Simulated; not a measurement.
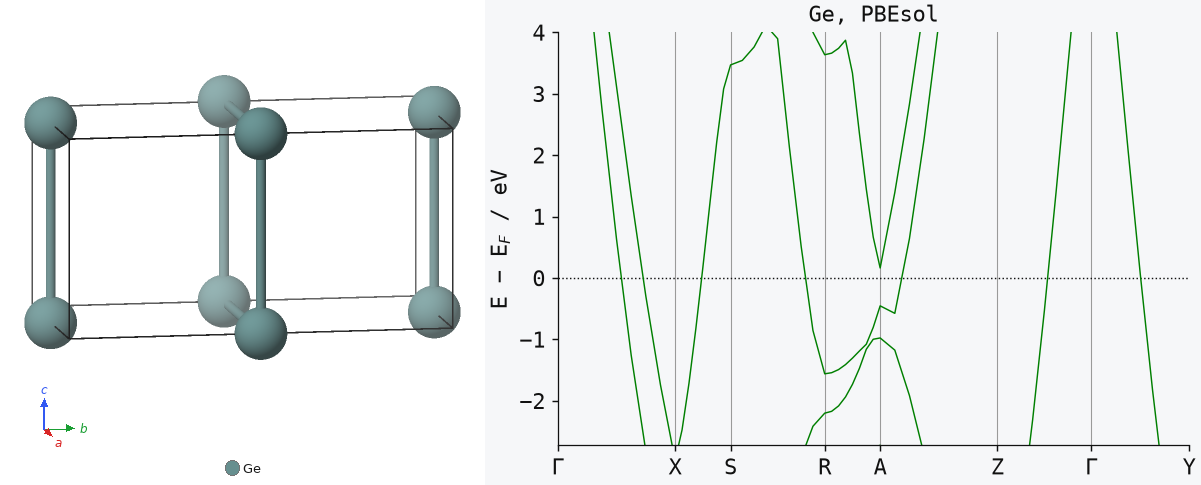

Band structure, beside the structure. Energies are counted from the Fermi level. The path runs straight from each named point to the next.

The material is Ge, space group Cmmm, 1 atom in the primitive cell; a = 2.95 Å, b = 2.95 Å, c = 2.70 Å, α = 90.00°, β = 90.00°, γ = 123.51°.

Method: PBEsol, all-electron LAPW, no spin polarisation, no spin-orbit coupling, 11×11×10 k mesh, Fermi-Dirac smearing of 0.05 eV.

Q: Is there a gap at the Fermi level?

A: A metal: bands cross the Fermi level along this path.

The cell is at −4 GPa in this functional. This isn't the form of Ge at room conditions, which is diamond. Bands are joined in order of energy, so crossings between the computed points show as kinks or gaps. In reduced coordinates of the cell that was run, X is (0.322, 0.322, 0), S is (0, 0.5, 0), R is (0, 0.5, 0.5), A is (0.322, 0.322, 0.5), Z is (0, 0, 0.5) and Y is (−0.5, 0.5, 0).

Time and hardware: the PBEsol band structure behind this took 22 s of wall time on one thread of Arm Neoverse N1, with a peak memory of 0.33 GiB. The host was shared with other jobs. The program was a development build.
